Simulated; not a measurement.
The coordinates of a crystal:

```
CELL_PARAMETERS angstrom
2.88799 0.00000 0.00000
-1.44399 2.50107 0.00000
0.00000 0.00000 5.11811
ATOMIC_POSITIONS crystal
Ta 0.70667 0.55797 0.75523
Ta 0.29333 0.44203 0.24477
```

**Before looking at a picture, describe the arrangement of atoms.**

The element is tantalum. The structure has P-1 (No. 2) symmetry and a primitive triclinic lattice. The cell holds two atoms. Ta is coordinated by eight Ta at 2.72 to 2.89 Å. Some metal-metal contacts may not be counted. The bonds build a three-dimensional framework.

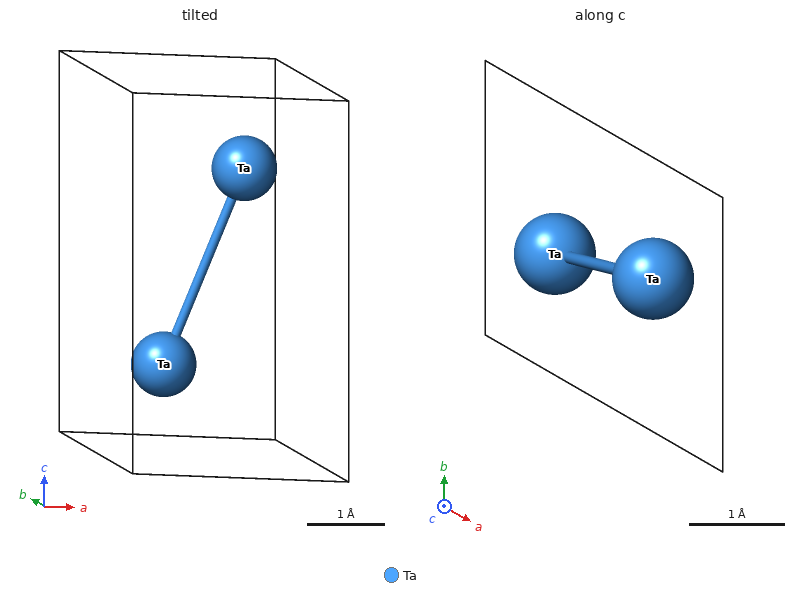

An orthographic ball-and-stick view of the structure, slightly off an axis and along the c axis. Lines trace the edges of the conventional unit cell. Colours: tantalum blue.

Source of the structure: a structure listed in the Materials Project. The cell was then strained or its atoms displaced on purpose. It went into a calculation with the program.

At this level of theory the cell isn't at rest (force components up to 0.9 eV/Å), so its distances can differ from those at equilibrium, the more so the softer the solid.

Cost: the r2SCAN single point behind this (2 atoms in its input) took 77 s on one thread of Intel Xeon at 2.5 GHz (Skylake/Cascade Lake), with a peak memory of 0.72 GiB. The host was shared with other jobs. The program was a development build.
